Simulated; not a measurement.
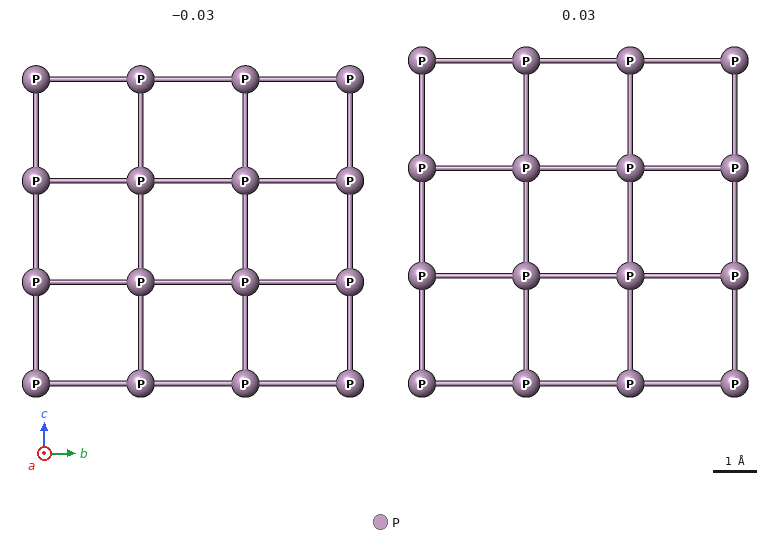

A crystal of P (set up in Pm-3m), under uniaxial strain along c (a, b relaxed, atoms fixed by symmetry), with energies (extrapolated to zero smearing) counted from the relaxed crystal, which is the row at zero. The picture shows the first and the last member. The picture is a ball-and-stick view of the cell of the calculation, repeated 1 × 3 × 3 with one cell outlined, seen along the a axis.

Computed with an electronic-structure code: DFT r2SCAN, scalar-relativistic, plane waves, PAW. Settings: plane-wave cutoff 500 eV; k-point mesh 22 × 22 × 22; occupations gaussian; smearing width 0.1 eV; no spin polarisation; force threshold 0.008 eV/Å.

| strain | energy (meV/atom) | a (Å) | c (Å) |
| --- | --- | --- | --- |
| −0.03 | 13.74 | 2.441 | 2.364 |
| −0.02 | 5.72 | 2.439 | 2.389 |
| −0.01 | ? | ? | ? |
| 0.0 | 0.00 | 2.437 | 2.437 |
| 0.01 | 1.51 | 2.434 | 2.462 |
| 0.02 | 5.55 | 2.432 | 2.486 |
| 0.03 | 11.97 | 2.429 | 2.510 |

> Estimate the missing row from the others, and compare with the calculation.

A parabola through three neighbouring rows (−0.03, −0.02, 0.0) gives, with Lagrange weights, (−0.3333)(13.74) + (1.0000)(5.72) + (0.3333)(0.00) = 1.14 meV/atom. The calculation gives 1.34 meV/atom (a = 2.438 Å, c = 2.413 Å). The estimate is 0.20 meV/atom too low. From the first member to the last: P–P 2.364 → 2.510 Å, P–P 2.441 → 2.429 Å.

The whole series:

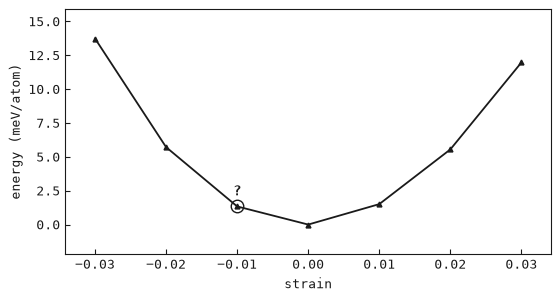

Whether another phase lies lower wasn't checked.

Wall times, where recorded: r2SCAN single point, 6.9 s on one thread of Arm Neoverse V1; r2SCAN cell relaxation (6 runs), 42 to 75 s each on one thread of Intel Xeon Platinum 8488C (Sapphire Rapids). Launch command: `dft run input.yaml --threads 1 --pin off --max-ram 2560MiB --backend cpu --events-out ev --progress --plain --runs-dir out`. The times give a sense of scale, and aren't a controlled comparison. The hosts were shared, and the program was a development build.
